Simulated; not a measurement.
Input

```
crystal:
  lattice:
    - [2.5340966698, 0.0, 0.0]
    - [-1.2670483349, 2.1945920917, 0.0]
    - [0.0, 0.0, 4.112571]
  atoms:
    - { symbol: Cu, position: [0.3333333333, 0.6666666667, 0.25] }
    - { symbol: Cu, position: [0.6666666667, 0.3333333333, 0.75] }
basis:
  ecutwfc: 500
kpoints:
  mp_grid: { grid: [24, 24, 14] }
hamiltonian:
  xc: r2scan
scf:
  occupations: { method: gaussian, width: 0.15 }
output:
  forces: true
  stress: true
  eigenvalues: true
  write_density: true
  write_potential: true
  elf: true
  volumetric_format: npy
```

Command:

```sh
dft run input.yaml --threads 1 --pin off --max-ram 2560MiB --backend cpu --events-out ev --progress --plain --runs-dir out
```

Below, planes, directions and counts refer to the conventional cell (a = 2.53 Å, b = 2.53 Å, c = 4.11 Å, α = 90.00°, β = 90.00°, γ = 120.00°).

Space group P6₃/mmc; a cell that goes back to a database of computed crystals (as listed there, or changed since), not necessarily the ambient phase; computed without spin polarisation.

Method: DFT r2SCAN, scalar-relativistic, plane waves, PAW.

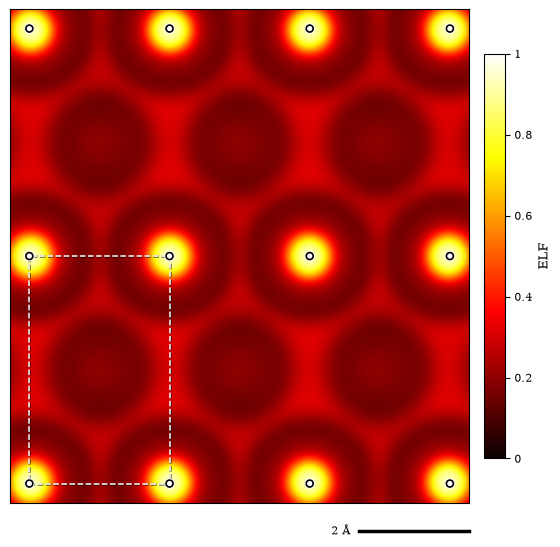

Cu. Electron localisation function on the (010) plane of the conventional cell. Circles mark the nuclei in the plane (Cu).

Core electrons are frozen (PAW), and the valence fields are smoothed inside the atomic spheres.

### Describe what can be read from this map.

The section cuts through Cu sites.
Atoms just off the plane (Cu, 0.7 Å away) can leave unmarked features too.
Cu–Cu (2.53 Å): the ELF is about 0.20 at the midpoint: no localised pair shows between them.
The features right at Cu lie inside the PAW spheres, where the map follows smoothed inner orbitals and isn't to be read closely.

### Metal or insulator at this level of theory?

It is metallic or semimetallic at this level of theory: no gap opens.

Time and hardware: a run of the r2SCAN single point behind this (2 atoms in its input) needed 31 s on one thread of Intel Xeon at 2.7 GHz, with a peak memory of 0.57 GiB. The host was shared, so the time is rough. The program was a development build.
